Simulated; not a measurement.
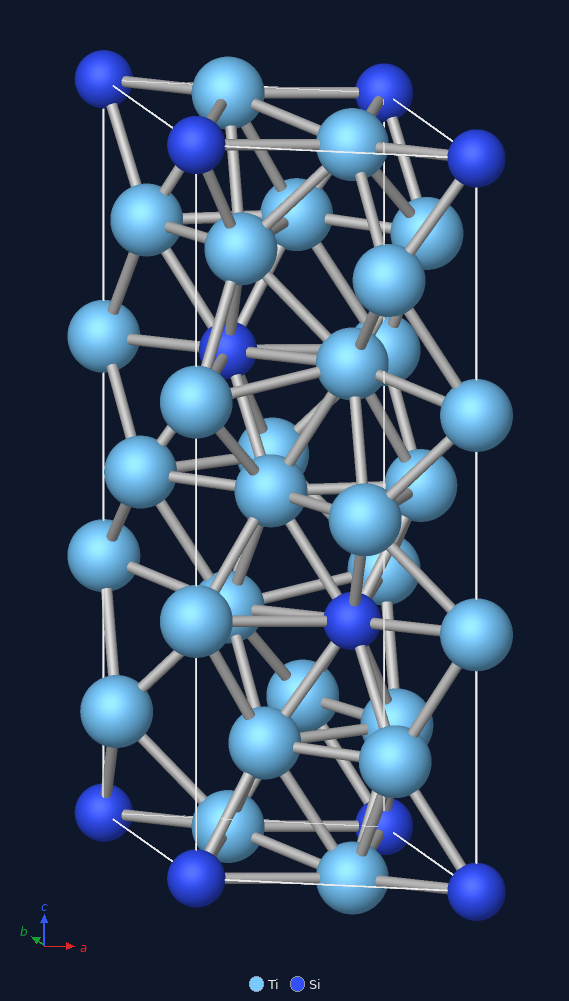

Ball-and-stick drawing of the structure, looking slightly off an axis. The edges of the conventional unit cell are marked.

Ti5Si, space group R32 (No. 155), a = 4.98 Å, b = 4.98 Å, c = 13.20 Å, α = 90.00°, β = 90.00°, γ = 120.00°.

Results below were computed with DFT PBEsol, scalar-relativistic, plane waves, PAW; the settings were E_cut = 420 eV, k-points about 0.13 Å⁻¹ apart, Fermi-Dirac smearing of 0.15 eV, no spin polarisation.

Does it come out as a metal, or with a gap?

Answer. No gap: in this calculation bands cross the Fermi level.

Would the cell expand or shrink if it could?

Answer. The computed pressure is 0.0 GPa, close to zero.

The cell started as a structure listed in the Materials Project. Earlier steps of the study, as a rule a relaxation of our own, may have changed the cell and positions, so they can lie some per cent off the listed ones. It went into a calculation with the program.

Cost: the PBEsol single point behind this (6 atoms in its input) took 34 s on 2 threads of Arm Neoverse V2, with a peak memory of 0.75 GiB. The host was shared, and the program was a development build.
